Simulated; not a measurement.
## Single-point calculation of ScAg₄

ScAg₄ (I4/m, 5 atoms in the cell), computed with DFT, r2SCAN, dispersion d4, plane waves, norm-conserving potentials, no spin polarisation.

The structure derives from an entry of the Crystallography Open Database. Figures and captions count atoms from 1; the log counts them from 0 in places.

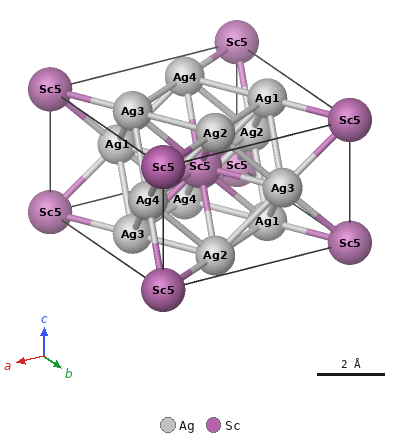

The input geometry (ball-and-stick view of the cell 2 times as large as that of the calculation, set on its symmetry axes, seen at an oblique angle; atoms are numbered from 1 in the order of the input). Near neighbours in the crystal (not all of them lie inside the picture): Ag has 9 Ag at 2.89 to 2.92 Å and 3 Sc at 2.89 to 2.92 Å; Sc has 12 Ag at 2.89 to 2.92 Å.

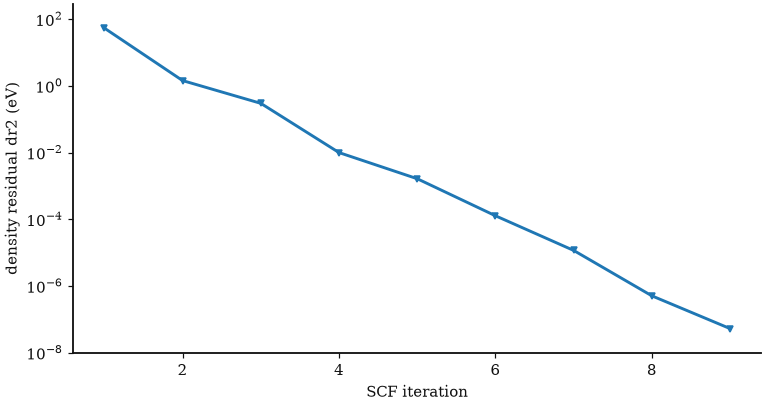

Convergence of the self-consistent field: density residual dr2 against the SCF iteration. The residual falls at every step.

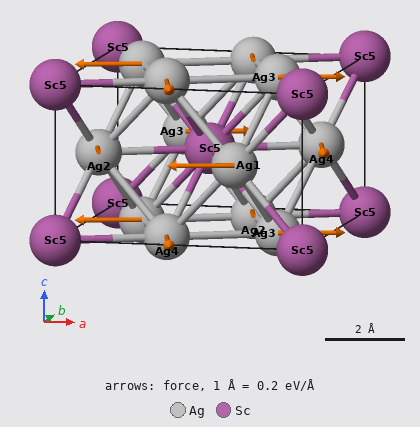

Forces on the atoms as orange arrows (ball-and-stick view of the cell 2 times as large as that of the calculation, set on its symmetry axes, seen slightly off an axis; atoms are numbered from 1 in the order of the input). The largest act on all 4 Ag atoms (0.35 eV/Å). The geometry is not a stationary point of this energy.

These pictures come from the run below.

Input:
```yaml
crystal:
  lattice:
    - [-3.26435204, 3.26435204, 2.02028334]
    - [3.26435204, -3.26435204, 2.02028334]
    - [3.26435204, 3.26435204, -2.02028334]
  atoms:
    - { symbol: Ag, position: [0.4, 0.2, 0.6] }
    - { symbol: Ag, position: [0.2, 0.6, 0.8] }
    - { symbol: Ag, position: [0.6, 0.8, 0.4] }
    - { symbol: Ag, position: [0.8, 0.4, 0.2] }
    - { symbol: Sc, position: [0.0, 0.0, 0.0] }
  symmetry: { tolerance: 0.0003 }
kpoints:
  mp_grid: { grid: [5, 5, 5], shift: [0, 0, 0] }
magnetization:
  spin_polarized: false
scf:
  occupations: { method: fermi_dirac }
hamiltonian:
  pseudopotentials: { kind: nc }
  xc: r2scan
  dispersion: d4
basis:
  ecutwfc: 500
output:
  forces: true
  stress: true
  eigenvalues: true
```

Launch command:
```bash
dft run input.yaml --threads 1 --pin off --max-ram 2560MiB --backend cpu --events-out ev --progress --plain --runs-dir out
```

Log:
```
Warning: basis.ecutwfc = 500 eV is below the records' recommended 1290 eV, and the density's cutoff is lower with it unless basis.ecutrho_ratio is high enough to keep the records' density cutoff: compare with a run at a higher cutoff
Engine: dft, x86_64-unknown-linux-gnu
Pseudopotentials: kind: nc
Pseudopotential: Ag, nc, valence charge 19, recommended cutoff 1230 eV (normal), Ag.nc.paw
Pseudopotential: Sc, nc, valence charge 11, recommended cutoff 1290 eV (normal), Sc.nc.paw
Functional definition: r2SCAN
  parameter k0 = 0.174
  parameter k1 = 0.065
  parameter a1 = 4.9479
  exchange = r2scan_x(k0 = k0, k1 = k1, a1 = a1)
  correlation = r2scan_c
Crystal: 5 atoms, lattice volume = 86.113 Å³
Basis set: ecut = 500 eV, 2179 PW (Γ), exchange–correlation on 160×160×160 points (64 copies of the dense FFT grid, shifted against one another)
Bands: 53, of which v1, the nominal top of the filled ones, is band 44 counted from 1 (43 counted from 0)
Symmetry: 8 space group operations
Space group: I4/m (ITA 87), of the structure as read, at distance tolerance 1.3e-3 Å
k-points: 21 of 125
Non-local potential: Ag, projectors of the file, l = 0: 2, l = 1: 2, l = 2: 2, l = 3: 1
Non-local potential: Sc, projectors of the file, l = 0: 2, l = 1: 2, l = 2: 2
Initial density: superposition of atomic densities (chi_scale 0.1, normalization cell, long waves kept (reshape's long-wave potential 0.00 eV rms))
Initial wavefunctions: pseudopotential atomic-orbital guess
Functional: x = r2scan, c = r2scan; τ floored in thin density (d = 2e-4 eV/Å³)
SCF iter   1: F=—  HF=-17550.740213 eV  |F-HF|=—  |Δ(HF+E_count)|=         —  Δρ=2.71e-1  dr2=5.40e1  dr2_τ=1.73e2  ethr=3.10e-3  ⟨swp⟩=6.0  Hψ=4540  notcnv=0  defer=1
preconditioner: auto → Kerker (q_TF=auto, 2.733 Å⁻¹)  [metal: Δε(μ)=0.096 eV  Ē_g=7.307 eV  σ=0.100 eV  W_gap=0.23  n_scr=36 (ndim 8)  ℏωp=27.4 eV  f_vac=0.000  D(μ)=1.28/eV (n_scr^D=4)]
SCF iter   2: F=—  HF=-17539.952940 eV  |F-HF|=—  |Δ(HF+E_count)|=    1.08e1  Δρ=7.66e-2  dr2=1.44e0  dr2_τ=2.04e1  ethr=3.10e-3  ⟨swp⟩=3.1  Hψ=2556  notcnv=0  defer=15
preconditioner: auto → Resta (q_TF=auto, 2.733 Å⁻¹)  ε∞=10.3  [insulator: Δε(μ)=0.332 eV  Ē_g=8.977 eV  σ=0.100 eV  W_gap=0.60  n_scr=36 (ndim 8)  ℏωp=27.4 eV  f_vac=0.000  D(μ)=1.13/eV (n_scr^D=4)  ε∞_Penn≈10.3]
SCF iter   3: F=—  HF=-17540.803691 eV  |F-HF|=—  |Δ(HF+E_count)|=   8.51e-1  Δρ=3.44e-2  dr2=2.99e-1  dr2_τ=7.17e-1  ethr=1.66e-3  ⟨swp⟩=3.6  Hψ=2300  notcnv=0  defer=25
SCF iter   4: F=—  HF=-17540.994157 eV  |F-HF|=—  |Δ(HF+E_count)|=   1.90e-1  Δρ=4.59e-3  dr2=9.98e-3  dr2_τ=5.45e-3  ethr=3.43e-4  ⟨swp⟩=2.7  Hψ=1925  notcnv=0  defer=5
automatic band count: iteration 4 solves 52 bands in place of 53: the levels show a gap, and the empty bands left out lie too high to hold charge; the band table lists the bands solved (type scf.n_extra_bands for more)
SCF iter   5: F=—  HF=-17541.001649 eV  |F-HF|=—  |Δ(HF+E_count)|=   7.49e-3  Δρ=1.41e-3  dr2=1.64e-3  dr2_τ=2.18e-3  ethr=1.15e-5  ⟨swp⟩=2.0  Hψ=1916  notcnv=0  defer=5
SCF iter   6: F=—  HF=-17541.002188 eV  |F-HF|=—  |Δ(HF+E_count)|=   5.39e-4  Δρ=4.58e-4  dr2=1.27e-4  dr2_τ=2.78e-4  ethr=1.88e-6  ⟨swp⟩=2.4  Hψ=2096  notcnv=0  defer=5
SCF iter   7: F=—  HF=-17541.002285 eV  |F-HF|=—  |Δ(HF+E_count)|=   9.66e-5  Δρ=1.23e-4  dr2=1.16e-5  dr2_τ=2.60e-6  ethr=1.46e-7  ⟨swp⟩=2.0  Hψ=1860  notcnv=0  defer=5
SCF iter   8: F=—  HF=-17541.002307 eV  |F-HF|=—  |Δ(HF+E_count)|=   2.22e-5  Δρ=2.52e-5  dr2=5.04e-7  dr2_τ=2.61e-7  ethr=1.34e-8  ⟨swp⟩=2.0  Hψ=1635  notcnv=0  defer=5
SCF iter   9: F=-17541.002308 eV  HF=-17541.002308 eV  |F-HF|=9.31e-10  |Δ(HF+E_count)|=   6.40e-7  Δρ=6.35e-6  dr2=5.25e-8  dr2_τ=2.65e-8  ethr=1.15e-10  ⟨swp⟩=8.7  Hψ=5225  notcnv=0
SCF 1 converged in 9 iterations: F = -17541.002308 eV  dr2 = 5.25e-8
SCF converged after 9 iterations
Free energy (F): -17541.002308 eV
Harris-Foulkes:  -17541.002308 eV  (|F-HF|=9.31e-10)
Internal energy: -17540.962343 eV  (E = F + TS)
E sigma→0 (E₀):  -17540.982325 eV
Entropy (-TS):   -0.039965 eV (-7.993 meV/atom)
Fermi energy:    17.212457 eV
--- Per-component energies (eV) ---
  E_band       = -1229.915358
  E_kinetic    = 6095.429313
  E_local      = -13926.547819  (includes V_loc(G=0)·N_el)
  E_nonlocal   = 621.012803
  E_hartree    = 4184.926133
  E_xc         = -2132.638780
  E_vxc        = -2563.028489  (∫ρ·V_xc dr)
  E_vtau       = 173.374726  (kinetic-family band-sum trace: ∫τ·v_τ [+ j·A + Jᵃ·Aᵃ] dr)
  E_ewald      = -12382.257352
  E_disp       = -0.886641  (pairwise vdW)
  E_smearing   = -0.039965  (= −TS)
  E_closure    = 0.000000  (closes the sum)
  Σ components = -17541.002308   (vs F -17541.002308, Δ=0.00e0)
--- Forces (eV/Å), atoms counted from 1 ---
  atom   1  Ag    -0.33238727     0.09894325     0.00000000
  atom   2  Ag    -0.09894325    -0.33238727     0.00000000
  atom   3  Ag     0.33238727    -0.09894325     0.00000000
  atom   4  Ag     0.09894325     0.33238727    -0.00000000
  atom   5  Sc    -0.00000000     0.00000000     0.00000000
  max |Σ_I F_I| component: 6.94e-17 eV/Å
--- Stress (GPa, compression-positive) ---
       -1.749500      -0.000000       0.000000
        0.000000      -1.749500       0.000000
        0.000000       0.000000      -1.841121
  P = ⅓ Tr σ = -1.7800 GPa (-17.800 kbar)
--- Band table (eV; the first three rows and the last of 21) ---
  k-point 0: bands = ["-78.5671", "-78.5665", "-78.5665", "-78.4225", "-42.7636", "-42.7554", "-42.7520", "-42.7520", "-42.7264", "-42.7264", "-42.7259", "-42.6889", "-42.6807", "-42.6604", "-42.6286", "-42.6286", "-35.1897", "-14.2376", "-14.2376", "-14.1782", "9.2660", "10.8196", "10.8196", "11.0429", "11.1198", "11.2196", "11.3531", "11.4780", "11.4780", "11.6501", "11.6501", "11.7708", "11.8303", "12.3690", "12.3690", "12.8311", "12.8447", "12.8447", "12.8466", "13.4194", "13.5088", "15.7910", "17.5976", "19.2016", "19.2016", "19.3932", "19.4320", "19.4320", "21.1258", "23.0929", "24.8151", "25.7434"]
  k-point 1: bands = ["-78.5574", "-78.5367", "-78.5223", "-78.4669", "-42.7679", "-42.7575", "-42.7502", "-42.7425", "-42.7409", "-42.7263", "-42.7082", "-42.6866", "-42.6785", "-42.6642", "-42.6362", "-42.6283", "-35.1823", "-14.2385", "-14.2372", "-14.1781", "9.5741", "10.5345", "10.7395", "10.8601", "11.0444", "11.1066", "11.3852", "11.4481", "11.5858", "11.6031", "11.7542", "11.8736", "12.2083", "12.4445", "12.4865", "12.6701", "12.7891", "12.9346", "12.9993", "13.3804", "13.5540", "15.2191", "17.1485", "18.9283", "19.1348", "19.3208", "19.6816", "19.7523", "21.4990", "23.7727", "24.3244", "24.8343"]
  k-point 2: bands = ["-78.6600", "-78.6184", "-78.5651", "-78.5301", "-42.7727", "-42.7630", "-42.7495", "-42.7404", "-42.7359", "-42.7268", "-42.6939", "-42.6854", "-42.6717", "-42.6705", "-42.6550", "-42.6282", "-35.2320", "-14.2404", "-14.2368", "-14.1779", "10.2368", "10.3263", "10.3643", "10.7215", "11.0284", "11.0686", "11.1791", "11.4186", "11.5295", "11.5506", "11.8531", "11.8824", "12.1864", "12.5267", "12.5489", "12.7171", "12.7504", "12.8867", "13.0918", "13.2692", "13.5103", "13.8791", "17.6537", "18.5178", "18.6581", "19.1321", "19.8333", "20.1404", "21.2387", "23.1828", "23.7786", "24.4819"]
  k-point 20: bands = ["-78.6499", "-78.5616", "-78.5497", "-78.5016", "-42.7770", "-42.7657", "-42.7499", "-42.7471", "-42.7247", "-42.7010", "-42.6925", "-42.6875", "-42.6813", "-42.6684", "-42.6626", "-42.6358", "-35.2123", "-14.2395", "-14.2394", "-14.1774", "10.2291", "10.3841", "10.6449", "10.7526", "10.7546", "10.8116", "11.2244", "11.3517", "11.4449", "11.5799", "11.8516", "12.0827", "12.6154", "12.7764", "12.9430", "13.0058", "13.0151", "13.1841", "13.3862", "13.3969", "13.4922", "14.3738", "14.8490", "16.1769", "18.7047", "19.8527", "19.9209", "20.0304", "20.5699", "20.8655", "25.5532", "26.7071"]
```

Key numbers:

| quantity | value |
| --- | --- |
| outcome | converged |
| space group (tolerance 0.01 Å) | I4/m (87) |
| electrons treated | 87 |
| free energy | −17541.0023 eV |
| Fermi energy | 17.212 eV |
| pressure | −1.78 GPa |
| largest force (length of the vector) | 0.347 eV/Å |
| hardware | 1 thread of Intel Xeon (Sapphire Rapids), 128 GiB of memory available, shared host |
| wall time | 13 s |
| peak memory | 0.68 GiB |

Notes:

Settings noted for this run: hamiltonian.pseudopotentials set to {"kind": "nc"} (from {"kind": "paw"}); hamiltonian.dispersion set to d4. Warnings of the run: the cutoff is below the recommended one.
